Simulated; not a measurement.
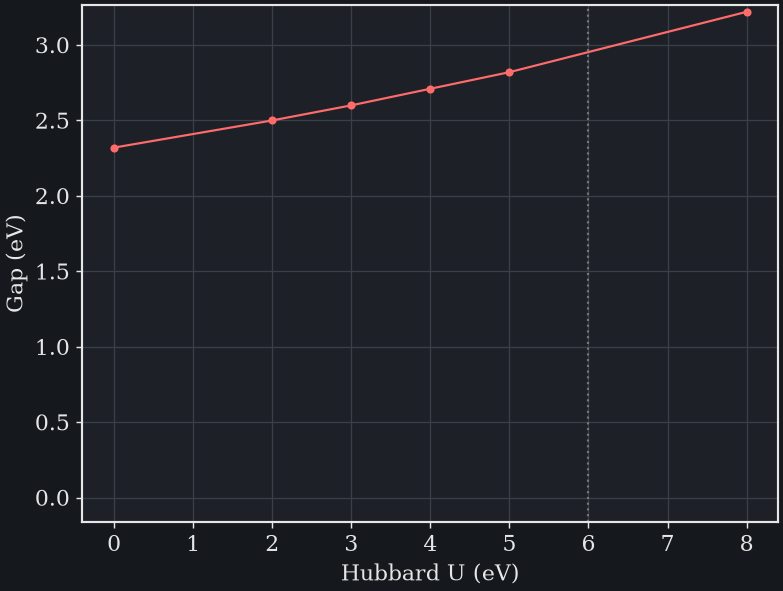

Band gap on the k mesh against U. One run is left out (dotted line).

System: Nb2O5, space group C2/m (No. 12), 7 atoms in the primitive cell; a = 6.78 Å, b = 6.78 Å, c = 4.02 Å, α = 90.80°, β = 90.80°, γ = 33.05°. A Hubbard U on Nb d is varied. Level of theory: PBE, built-in PAW, no spin polarisation, no spin-orbit coupling, 5×5×5 k mesh in the self-consistent step, 420 eV cutoff.

| U (eV) | gap (eV) |
| --- | --- |
| 0 | 2.32 |
| 2 | 2.50 |
| 3 | 2.60 |
| 4 | 2.71 |
| 5 | 2.82 |
| 8 | 3.22 |

**Estimate the gap at U = 6 eV.**

A parabola through the gapped points gives 2.95 eV; the run gives 2.94 eV.

The gap goes from 2.32 eV at U = 0 eV to 3.22 eV at U = 8 eV. It grows by about 0.11 eV for each eV of U.

Odd divisions of the mesh miss points on the zone boundary, where band edges often lie, so the gap on the mesh can be too wide. The cell comes from a database of computed structures, and whether it is the stable form of this composition wasn't checked. LDA, GGA and most meta-GGA functionals understate gaps. The size of a U depends on the program's projectors, so values don't carry over to other programs.

Run times: 7 timed runs behind this (inputs of 7 atoms) needed 8.1 to 9.2 s of wall time each (median 9 s), on 4 threads of Arm Neoverse V1 or Arm Neoverse V2. Launch command: `dft run input.yaml --threads 4 --pin off --max-ram 11264MiB --backend cpu --events-out ev --progress --plain --runs-dir out`. The hosts were shared, so the times are rough. The program was a development build.
